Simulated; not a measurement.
System: Cu₃Sn, space group Fm-3m (No. 225).

The given structure:
```
CELL_PARAMETERS angstrom
0.00000 3.02604 3.02604
3.02604 0.00000 3.02604
3.02604 3.02604 0.00000
ATOMIC_POSITIONS crystal
Cu 0.50000 0.50000 0.50000
Cu 0.75000 0.75000 0.75000
Cu 0.25000 0.25000 0.25000
Sn 0.00000 0.00000 0.00000
```

How it was computed, with an electronic-structure code: one atom of a crystal moved along a line, all else fixed, by plane-wave density functional theory with PAW datasets, free energies less that of the undisturbed cell, pressure positive in compression; scalar-relativistic. Level: PBEsol, no spin polarisation.

wave cutoff 420 eV; k mesh 14×14×14; occupations Gaussian; smearing width 0.15 eV; k shift (0, 0, 0) (mesh steps); start relaxed; moved atom 1; direction (1, 0, 0) (Cartesian unit vector).

The points at displacement −0.36, −0.18, 0.09, 0.27 and 0.45 follow from computed ones by symmetry.

What does the calculation give for the energy change, force along the direction (sum over moved atoms) and pressure against displacement? The displacement takes the values −0.450, −0.360, −0.270, −0.180, −0.090, 0.000, 0.090, 0.180, 0.270, 0.315, 0.360, 0.405, 0.450 Å.

The energy rises on both sides of the starting structure, which is therefore the lowest of these points. The energy change is 0.3472 eV/cell at displacement −0.450 Å and 0.3472 eV/cell at 0.450 Å; the lowest computed point is at displacement 0.000 Å (0.0000 eV/cell), and no other minimum shows. The force along the direction (sum over moved atoms) falls from 1.73 eV/Å at displacement −0.450 Å to −1.73 eV/Å at 0.450 Å, and changes sign near 0.000 Å. The pressure goes from 5.628 GPa at displacement −0.450 Å to 5.628 GPa at 0.450 Å, not monotonically, with a low of 0.142 GPa at 0.000 Å.

```json
{"displacement (Å)": "-0.450", "energy change (eV/cell)": "0.3472", "force along the direction (sum over moved atoms) (eV/Å)": "1.73", "pressure (GPa)": "5.628"}
{"displacement (Å)": "-0.360", "energy change (eV/cell)": "0.2130", "force along the direction (sum over moved atoms) (eV/Å)": "1.27", "pressure (GPa)": "3.615"}
{"displacement (Å)": "-0.270", "energy change (eV/cell)": "0.1160", "force along the direction (sum over moved atoms) (eV/Å)": "0.90", "pressure (GPa)": "2.080"}
{"displacement (Å)": "-0.180", "energy change (eV/cell)": "0.0503", "force along the direction (sum over moved atoms) (eV/Å)": "0.57", "pressure (GPa)": "0.998"}
{"displacement (Å)": "-0.090", "energy change (eV/cell)": "0.0124", "force along the direction (sum over moved atoms) (eV/Å)": "0.28", "pressure (GPa)": "0.355"}
{"displacement (Å)": "0.000", "energy change (eV/cell)": "0.0000", "force along the direction (sum over moved atoms) (eV/Å)": "0.00", "pressure (GPa)": "0.142"}
{"displacement (Å)": "0.090", "energy change (eV/cell)": "0.0124", "force along the direction (sum over moved atoms) (eV/Å)": "-0.28", "pressure (GPa)": "0.355"}
{"displacement (Å)": "0.180", "energy change (eV/cell)": "0.0503", "force along the direction (sum over moved atoms) (eV/Å)": "-0.57", "pressure (GPa)": "0.998"}
{"displacement (Å)": "0.270", "energy change (eV/cell)": "0.1160", "force along the direction (sum over moved atoms) (eV/Å)": "-0.90", "pressure (GPa)": "2.080"}
{"displacement (Å)": "0.315", "energy change (eV/cell)": "0.1602", "force along the direction (sum over moved atoms) (eV/Å)": "-1.08", "pressure (GPa)": "2.790"}
{"displacement (Å)": "0.360", "energy change (eV/cell)": "0.2130", "force along the direction (sum over moved atoms) (eV/Å)": "-1.27", "pressure (GPa)": "3.615"}
{"displacement (Å)": "0.405", "energy change (eV/cell)": "0.2750", "force along the direction (sum over moved atoms) (eV/Å)": "-1.49", "pressure (GPa)": "4.560"}
{"displacement (Å)": "0.450", "energy change (eV/cell)": "0.3472", "force along the direction (sum over moved atoms) (eV/Å)": "-1.73", "pressure (GPa)": "5.628"}
```

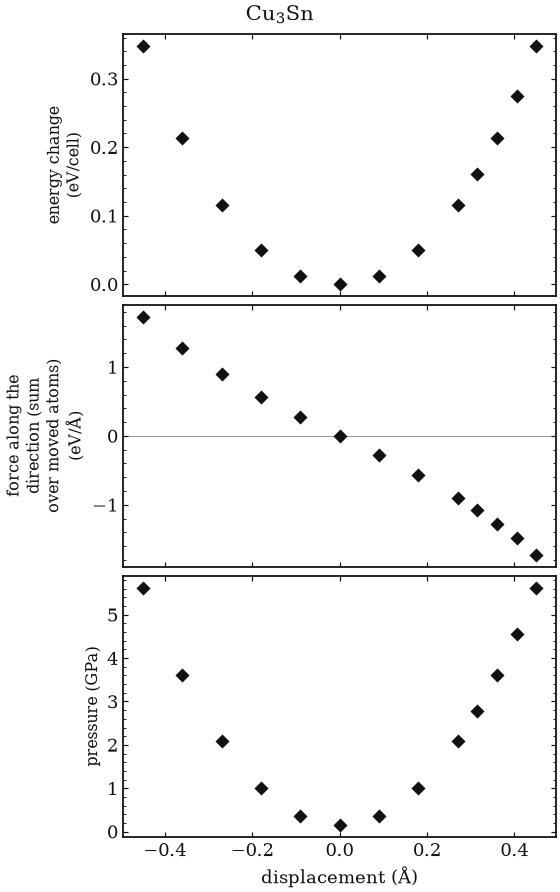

Timing: 8 of the runs behind this (PBEsol single point; inputs of 4 atoms) took 5.8 to 30 s of wall time each (median 23 s), on one thread of Intel Xeon 6975P-C (Granite Rapids). Launch command: `dft run input.yaml --threads 1 --pin off --max-ram 2560MiB --backend cpu --events-out ev --progress --plain --runs-dir out`. The hosts were shared, so the times are rough. The program was a development build.
